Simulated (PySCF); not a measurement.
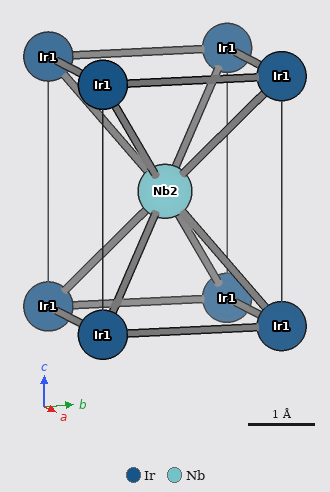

Fig. 1: The input geometry (ball-and-stick view of the cell of the calculation, seen slightly off an axis; atoms are numbered from 1 in the order of the input). Near neighbours in the crystal (not all of them lie inside the picture): Ir has 4 Ir at 2.85 Å and 8 Nb at 2.79 Å; Nb has 8 Ir at 2.79 Å and 4 Nb at 2.85 Å.

**NbIr: density-of-states run (part 1 of 2)**

NbIr (2 atoms in the cell), computed with Kohn-Sham DFT of a periodic cell in Gaussian orbitals, PBE, DZVP-MOLOPT-SR/GTH-PBE, no spin polarisation (PySCF 2.14.0).

The structure derives from an entry of the Crystallography Open Database.

Input:
```python
import json
import numpy as np
from pyscf.pbc import gto, scf, dft, df

cell = gto.Cell()
cell.basis = {'Ir': 'DZVP-MOLOPT-SR-GTH-q17', 'Nb': 'DZVP-MOLOPT-SR-GTH-q13'}
cell.pseudo = {'Ir': 'GTH-PBE-q17', 'Nb': 'GTH-PBE-q13'}
cell.fromfile('NbIr.xyz')
cell.ke_cutoff = 103  # hartree
cell.exp_to_discard = 0.02
cell.precision = 1e-08
cell.space_group_symmetry = True
cell.symmorphic = False
cell.max_memory = 5040  # MB
cell.verbose = 4
cell.build()

res = {}
kpts = cell.make_kpts([9, 9, 7], space_group_symmetry=True, time_reversal_symmetry=True)
cell.space_group_symmetry = False  # the mesh holds the operations; no search on the supercells of the integral code
mf = dft.KRKS(cell, kpts, xc='pbe')
mf = mf.multigrid_numint()
mf = mf.smearing(sigma=0.00183747, method='fermi')  # hartree
mf.conv_tol = 1e-07
mf.max_cycle = 60

mf.kernel()
res.update(converged=bool(mf.converged), e_tot=mf.e_tot, nelec=cell.nelectron, nao=cell.nao, mesh=list(map(int, cell.mesh)), a=cell.lattice_vectors().tolist(), coords=cell.atom_coords().tolist(),
           mo_energy=[np.real(x).tolist() for x in mf.mo_energy], mo_occ=[np.real(x).tolist() for x in mf.mo_occ])
res.update(e_free=mf.e_free, e_zero=mf.e_zero)
res.update(kpts=kpts.kpts_scaled_ibz.tolist(), weights=kpts.weights_ibz.tolist())
res['parts'] = {k: float(np.real(v)) for k, v in mf.scf_summary.items() if np.isscalar(v)}
json.dump(res, open('results.json', 'w'))
if not mf.converged:
    raise SystemExit('SCF not converged')

print('levels (eV)')
for i, kp in enumerate(res['kpts'][:40]):
    print('k %7.4f %7.4f %7.4f  ' % tuple(kp), ' '.join('%.3f' % (x * 27.211386) for x in res['mo_energy'][i][:20]))

mf = mf.to_khf()  # unfold to the whole mesh
kpts = mf.kpts
# Mulliken populations
dm, s = np.asarray(mf.make_rdm1()), np.asarray(mf.get_ovlp())
sites = cell.aoslice_by_atom()[:, 2:]
tot = np.einsum('kij,kji->i', dm, s).real / len(kpts)
res['mulliken'] = [cell.atom_charge(i) - tot[a0:a1].sum() for i, (a0, a1) in enumerate(sites)]
print('Mulliken charges', np.round(res['mulliken'], 5))

# density of states, Gaussians of 0.15 eV
e = np.asarray(mf.mo_energy).real.reshape(1, -1) * 27.211386
ef = mf.get_fermi()
ef = np.max(ef) * 27.211386
x = np.arange(-15, 10.01, 0.1) + round(ef, 1)
dos = np.exp(-((x[:, None, None] - e) / 0.15) ** 2 / 2).sum(-1).T / (0.15 * np.sqrt(2 * np.pi) * len(kpts)) * 2
res.update(dos_e=x.tolist(), dos=dos.tolist())
for a, b in zip(x[::5], dos.T[::5]):
    print('%8.2f' % a, ' '.join('%9.4f' % y for y in b))

# density on a uniform mesh
grids = dft.gen_grid.UniformGrids(cell)
grids.mesh = [17, 17, 21]
grids.build()
ni = dft.numint.KNumInt()
rho = [ni.get_rho(cell, x, grids, kpts) for x in [dm]]
np.save('rho.npy', np.reshape(rho, (-1, *grids.mesh)))
res['done'] = True
json.dump(res, open('results.json', 'w'))
```

File NbIr.xyz:
```
2
Lattice="2.8503474350 0.0000000000 0.0000000000 0.0000000000 2.8503474350 0.0000000000 0.0000000000 0.0000000000 3.8610000000" Properties=species:S:1:pos:R:3 pbc="T T T"
Ir     0.0000000000      0.0000000000      0.0000000000
Nb     1.4251737175      1.4251737175      1.9305000000
```

Run as:
```bash
OMP_NUM_THREADS=4 python -u run.py > log
```

Log:
```
Discarded 0 diffused primitive functions, 0 contracted functions
time reversal: False
k-points in IBZ                         weights
  0:  0.000000,  0.000000,  0.000000    1/567
  1:  0.000000,  0.000000,  0.571429    2/567
  2:  0.000000,  0.000000,  0.714286    2/567
  3:  0.000000,  0.000000,  0.857143    2/567
  4:  0.555556,  0.000000,  0.000000    4/567
  5:  0.555556,  0.000000,  0.571429    8/567
  6:  0.555556,  0.000000,  0.714286    8/567
  7:  0.555556,  0.000000,  0.857143    8/567
  8:  0.555556,  0.555556,  0.000000    4/567
  9:  0.555556,  0.555556,  0.571429    8/567
 10:  0.555556,  0.555556,  0.714286    8/567
 11:  0.555556,  0.555556,  0.857143    8/567
 12:  0.666667,  0.000000,  0.000000    4/567
 13:  0.666667,  0.000000,  0.571429    8/567
 14:  0.666667,  0.000000,  0.714286    8/567
 15:  0.666667,  0.000000,  0.857143    8/567
 16:  0.666667,  0.555556,  0.000000    8/567
 17:  0.666667,  0.555556,  0.571429    16/567
 18:  0.666667,  0.555556,  0.714286    16/567
 19:  0.666667,  0.555556,  0.857143    16/567
 20:  0.666667,  0.666667,  0.000000    4/567
 21:  0.666667,  0.666667,  0.571429    8/567
 22:  0.666667,  0.666667,  0.714286    8/567
 23:  0.666667,  0.666667,  0.857143    8/567
 24:  0.777778,  0.000000,  0.000000    4/567
 25:  0.777778,  0.000000,  0.571429    8/567
 26:  0.777778,  0.000000,  0.714286    8/567
 27:  0.777778,  0.000000,  0.857143    8/567
 28:  0.777778,  0.555556,  0.000000    8/567
 29:  0.777778,  0.555556,  0.571429    16/567
 30:  0.777778,  0.555556,  0.714286    16/567
 31:  0.777778,  0.555556,  0.857143    16/567
 32:  0.777778,  0.666667,  0.000000    8/567
 33:  0.777778,  0.666667,  0.571429    16/567
 34:  0.777778,  0.666667,  0.714286    16/567
 35:  0.777778,  0.666667,  0.857143    16/567
 36:  0.777778,  0.777778,  0.000000    4/567
 37:  0.777778,  0.777778,  0.571429    8/567
 38:  0.777778,  0.777778,  0.714286    8/567
 39:  0.777778,  0.777778,  0.857143    8/567
 40:  0.888889,  0.000000,  0.000000    4/567
 41:  0.888889,  0.000000,  0.571429    8/567
 42:  0.888889,  0.000000,  0.714286    8/567
 43:  0.888889,  0.000000,  0.857143    8/567
 44:  0.888889,  0.555556,  0.000000    8/567
 45:  0.888889,  0.555556,  0.571429    16/567
 46:  0.888889,  0.555556,  0.714286    16/567
 47:  0.888889,  0.555556,  0.857143    16/567
 48:  0.888889,  0.666667,  0.000000    8/567
 49:  0.888889,  0.666667,  0.571429    16/567
 50:  0.888889,  0.666667,  0.714286    16/567
 51:  0.888889,  0.666667,  0.857143    16/567
 52:  0.888889,  0.777778,  0.000000    8/567
 53:  0.888889,  0.777778,  0.571429    16/567
 54:  0.888889,  0.777778,  0.714286    16/567
 55:  0.888889,  0.777778,  0.857143    16/567
 56:  0.888889,  0.888889,  0.000000    4/567
 57:  0.888889,  0.888889,  0.571429    8/567
 58:  0.888889,  0.888889,  0.714286    8/567
 59:  0.888889,  0.888889,  0.857143    8/567

******** <class 'pyscf.pbc.scf.smearing.SmearingKsymAdaptedKRKS'> ********
method = SmearingKsymAdaptedKRKS
initial guess = minao
damping factor = 0
level_shift factor = 0
DIIS = <class 'pyscf.scf.diis.CDIIS'>
diis_start_cycle = 1
diis_space = 8
diis_damp = 0
SCF conv_tol = 1e-07
SCF conv_tol_grad = None
SCF max_cycles = 60
direct_scf = True
direct_scf_tol = 1e-13

******** PBC SCF flags ********
N kpts (BZ) = 567
N kpts (IBZ) = 60
Exchange divergence treatment (exxdiv) = ewald
    madelung (= occupied orbital energy shift) = 0.057466028440250824
    Total energy shift due to Ewald probe charge = -1/2 * Nelec*madelung = -0.861990426604
DF object = <pyscf.pbc.df.fft.FFTDF object>
XC functionals = pbe
small_rho_cutoff = 0
Uniform grid, mesh = [27 27 35]
Set gradient conv threshold to 0.000316228
nelec by numeric integration = 29.99999999999899
init E= -162.934068416385
    sigma = 0.00183747  Optimized mu = 0.889342141207  entropy = 0.28117486042
nelec by numeric integration = 29.999999982821794
    Total E(T) = -160.193591466577  Free energy = -160.194108116947  E0 = -160.193849791762
cycle= 1 E= -160.193591466577  delta_E= 2.74  |g|= 23.5  |ddm|= 48.3
    sigma = 0.00183747  Optimized mu = 0.773821715986  entropy = 0.114936470694
nelec by numeric integration = 29.999999977078915
    Total E(T) = -154.192090386838  Free energy = -154.192301579155  E0 = -154.192195982996
cycle= 2 E= -154.192090386838  delta_E=    6  |g|= 47.6  |ddm|=  118
    sigma = 0.00183747  Optimized mu = 0.84361802476  entropy = 0.3009187461
nelec by numeric integration = 30.000000003048914
    Total E(T) = -161.859132919605  Free energy = -161.859685848773  E0 = -161.859409384189
cycle= 3 E= -161.859132919605  delta_E= -7.67  |g|=   13  |ddm|=  111
    sigma = 0.00183747  Optimized mu = 0.811068236367  entropy = 0.332428819179
nelec by numeric integration = 29.999999997748084
    Total E(T) = -162.616466310635  Free energy = -162.617077138617  E0 = -162.616771724626
cycle= 4 E= -162.616466310635  delta_E= -0.757  |g|= 1.01  |ddm|= 17.5
    sigma = 0.00183747  Optimized mu = 0.817028462806  entropy = 0.309845297518
nelec by numeric integration = 29.999999996383224
    Total E(T) = -162.618141595606  Free energy = -162.618710927045  E0 = -162.618426261326
cycle= 5 E= -162.618141595606  delta_E= -0.00168  |g|= 0.854  |ddm|= 4.71
    sigma = 0.00183747  Optimized mu = 0.813221215452  entropy = 0.329442769824
nelec by numeric integration = 29.999999997276554
    Total E(T) = -162.621230447725  Free energy = -162.621835788931  E0 = -162.621533118328
cycle= 6 E= -162.621230447725  delta_E= -0.00309  |g|= 0.0926  |ddm|= 2.05
    sigma = 0.00183747  Optimized mu = 0.813515537005  entropy = 0.329810660142
nelec by numeric integration = 29.99999999712336
    Total E(T) = -162.621247238805  Free energy = -162.621853255999  E0 = -162.621550247402
cycle= 7 E= -162.621247238805  delta_E= -1.68e-05  |g|= 0.0751  |ddm|= 0.165
    sigma = 0.00183747  Optimized mu = 0.813451851198  entropy = 0.33120816075
nelec by numeric integration = 29.999999997144542
    Total E(T) = -162.621266173297  Free energy = -162.621874758356  E0 = -162.621570465827
cycle= 8 E= -162.621266173297  delta_E= -1.89e-05  |g|= 0.0241  |ddm|= 0.16
    sigma = 0.00183747  Optimized mu = 0.813451613938  entropy = 0.331658147851
nelec by numeric integration = 29.99999999712466
    Total E(T) = -162.621267923393  Free energy = -162.62187733529  E0 = -162.621572629341
cycle= 9 E= -162.621267923393  delta_E= -1.75e-06  |g|= 0.00182  |ddm|= 0.047
    sigma = 0.00183747  Optimized mu = 0.813449606643  entropy = 0.331687714921
nelec by numeric integration = 29.999999997124014
    Total E(T) = -162.621267884894  Free energy = -162.621877351119  E0 = -162.621572618007
cycle= 10 E= -162.621267884894  delta_E= 3.85e-08  |g|= 0.00029  |ddm|= 0.00459
    sigma = 0.00183747  Optimized mu = 0.813449984627  entropy = 0.331739525379
```

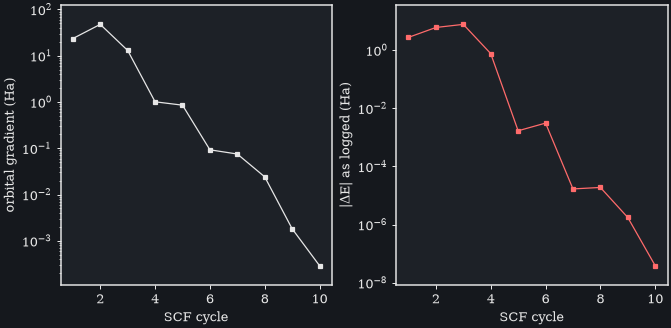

Fig. 2: Convergence of the self-consistent field: orbital gradient and size of the energy change against the SCF cycle. The residual comes down, with one marked jump up, by a factor of about 2, at step 2.

```
nelec by numeric integration = 29.99999999712309
    Total E(T) = -162.621267775494  Free energy = -162.62187733692  E0 = -162.621572556207
Extra cycle  E= -162.621267775494  delta_E= 1.09e-07  |g|= 0.00184  |ddm|= 0.00523
converged SCF energy = -162.621267775494
levels (eV)
k  0.0000  0.0000  0.0000   -69.695 -34.392 -27.963 -27.804 -27.804 -9.319 -8.784 -8.784 13.652 16.215 16.635 19.898 19.898 21.204 21.893 23.679 26.161 26.597 26.655 26.655
k  0.0000  0.0000  0.5714   -69.694 -34.399 -27.950 -27.803 -27.803 -9.415 -8.791 -8.791 15.606 17.416 17.443 19.722 20.450 20.761 20.761 22.112 23.226 24.072 24.072 26.132
k  0.0000  0.0000  0.7143   -69.694 -34.396 -27.955 -27.804 -27.804 -9.381 -8.789 -8.789 14.740 16.893 17.066 20.305 20.378 20.378 21.935 22.029 23.997 24.955 24.955 26.300
k  0.0000  0.0000  0.8571   -69.694 -34.394 -27.961 -27.804 -27.804 -9.338 -8.786 -8.786 13.948 16.402 16.751 20.028 20.028 20.936 21.934 23.253 25.304 26.085 26.085 26.506
k  0.5556  0.0000  0.0000   -69.684 -34.293 -28.035 -27.936 -27.784 -9.741 -9.247 -8.704 17.054 18.411 18.700 18.942 20.383 20.423 20.684 21.088 23.393 24.879 24.942 29.065
k  0.5556  0.0000  0.5714   -69.684 -34.288 -28.046 -27.944 -27.783 -9.702 -9.260 -8.700 15.825 16.739 19.507 19.608 19.878 21.598 21.951 23.008 24.330 25.630 26.417 26.810
k  0.5556  0.0000  0.7143   -69.684 -34.290 -28.042 -27.941 -27.783 -9.716 -9.255 -8.702 16.163 17.114 19.137 19.837 20.221 20.990 21.287 21.938 24.730 24.868 25.940 28.030
k  0.5556  0.0000  0.8571   -69.684 -34.292 -28.037 -27.937 -27.784 -9.733 -9.249 -8.703 16.713 17.793 18.756 19.817 20.210 20.757 20.815 20.958 23.899 24.912 25.235 28.850
k  0.5556  0.5556  0.0000   -69.673 -34.188 -28.020 -28.020 -27.912 -9.588 -9.583 -9.126 16.181 16.301 16.881 16.940 22.847 23.777 24.827 25.488 26.095 26.280 26.463 28.217
k  0.5556  0.5556  0.5714   -69.673 -34.186 -28.019 -28.018 -27.918 -9.604 -9.603 -9.178 17.499 18.159 18.474 18.619 19.966 20.201 21.303 23.548 24.790 27.599 29.028 31.613
```

Run time: the PySCF run behind this (2 atoms in its input) took 5.1 min (wall time) on 4 threads of AMD EPYC (Zen 3). The host was shared, so the time is rough.
